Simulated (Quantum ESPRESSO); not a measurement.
**Energy of Rb along an even scaling of the cell**

System: Rb (Im-3m, 1 atom in the cell).
Method: Kohn-Sham DFT of a periodic cell, PBEsol, GBRV 1.5 PBEsol, no spin polarisation (Quantum ESPRESSO 7.5).

The 7 runs differ only in the geometry, by an even scaling of the cell at fixed fractional positions. The structure derives from an entry of the Crystallography Open Database.

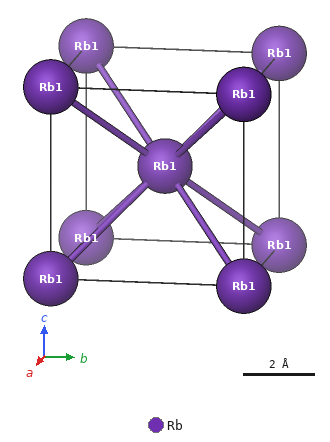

Figure 1. The structure of run 4 (ball-and-stick view of the cell 2 times as large as that of the calculation, set on its symmetry axes, seen slightly off an axis; atoms are numbered from 1 in the order of the input). An atom can appear more than once, as a periodic image.

### Input of run 4
```
&CONTROL
  calculation = 'scf'
  prefix = 'pwscf'
  outdir = './tmp'
  pseudo_dir = './pseudo'
  tstress = .true.
  disk_io = 'nowf'
/
&SYSTEM
  ibrav = 0
  nat = 1
  ntyp = 1
  ecutwfc = 45
  ecutrho = 360
  nbnd = 10
  occupations = 'smearing'
  smearing = 'fd'
  degauss = 0.00367493
/
&ELECTRONS
  conv_thr = 2d-10
  electron_maxstep = 120
  mixing_beta = 0.5
/
ATOMIC_SPECIES
Rb    85.4678 rb_pbesol_v1.uspp.F.UPF
CELL_PARAMETERS angstrom
  -2.8025000000    2.8025000000    2.8025000000
   2.8025000000   -2.8025000000    2.8025000000
   2.8025000000    2.8025000000   -2.8025000000
ATOMIC_POSITIONS crystal
Rb     0.0000000000    0.0000000000    0.0000000000
K_POINTS automatic
7 7 7 0 0 0
```

Command:
```bash
OMP_NUM_THREADS=1 mpirun -n 2 pw.x -nk 2 -in pw.in > pw.out
```

Lattice vectors (Å) and fractional positions of run 4:
```
  -2.802500    2.802500    2.802500
   2.802500   -2.802500    2.802500
   2.802500    2.802500   -2.802500
Rb  0.000000  0.000000  0.000000
```

Run 6 differs from it as follows:
```diff
-  -2.8025000000    2.8025000000    2.8025000000
-   2.8025000000   -2.8025000000    2.8025000000
-   2.8025000000    2.8025000000   -2.8025000000
+  -2.8393792292    2.8393792292    2.8393792292
+   2.8393792292   -2.8393792292    2.8393792292
+   2.8393792292    2.8393792292   -2.8393792292
```

### Results, with one run withheld

```csv
run,volume per atom (Å³),"free energy per atom, from the lowest run given (meV)",pressure (GPa)
1,82.761,1.26,0.13
2,84.522,0.27,0.06
3,86.283,0.00,−0.01
4,88.043,0.39,−0.06
5,89.804,1.37,−0.11
6,91.565,?,?
7,93.326,4.90,−0.20
```

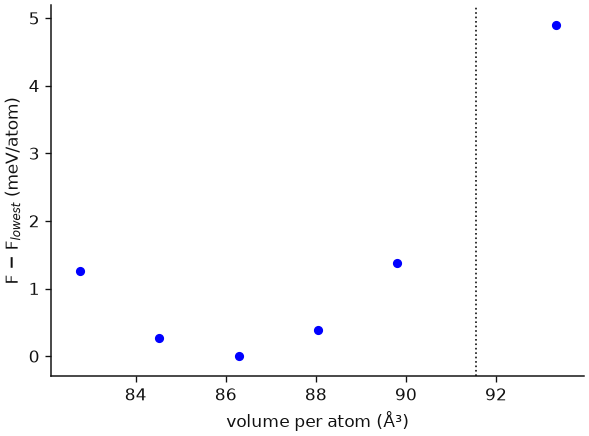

Figure 2. Free energy per atom of the runs given; the dotted line marks run 6.

Estimate the energy of run 6 from the others.

A cubic polynomial in V^(−2/3) (the Birch–Murnaghan form), fitted to the 6 runs given, misses them by under 0.01 meV per atom. With x = V^(−2/3) − 0.05080 Å⁻², it reads F = 0.15917 − 661.72 x + 6.7838e+05 x² − 1.2586e+06 x³ (meV per atom). At run 6 it gives 2.89 meV per atom, and the run itself gives 2.89. The slope of the fit gives a pressure −dF/dV of −0.16 GPa there, and the run prints −0.16 GPa. The fit has its minimum at 86.094 Å³ per atom, where V d²F/dV² gives 2.94 GPa: the bulk modulus at this level, since symmetry fixes the shape and the positions.

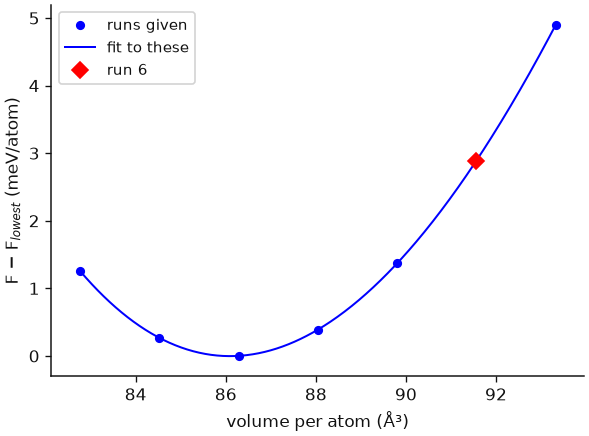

Figure 3. The fit and the withheld run.

### Some lines of the output (run 6)
```
[...]
     number of k points=    20  Fermi-Dirac smearing, width (Ry)=  0.0037
     total energy              =     -53.10756798 Ry
     total energy              =     -53.11869032 Ry
     total energy              =     -53.12091898 Ry
     total energy              =     -53.12093691 Ry
     total energy              =     -53.12096411 Ry
     total energy              =     -53.12096518 Ry
     total energy              =     -53.12096508 Ry
     total energy              =     -53.12096511 Ry
     the Fermi energy is     1.8916 ev
!    total energy              =     -53.12096511 Ry
     The total energy is F=E-TS. E is the sum of the following terms:
     Computing stress (Cartesian axis) and pressure
          total   stress  (Ry/bohr**3)                   (kbar)     P=       -1.62
```

Notes on the run: negative rho.

Run times: 7 timed runs behind this (PBEsol single point) needed 7.4 to 9.7 s of wall time each (median 7.8 s), on 2 MPI ranks of Intel Xeon 6975P-C (Granite Rapids). The hosts were shared, so the times are rough.
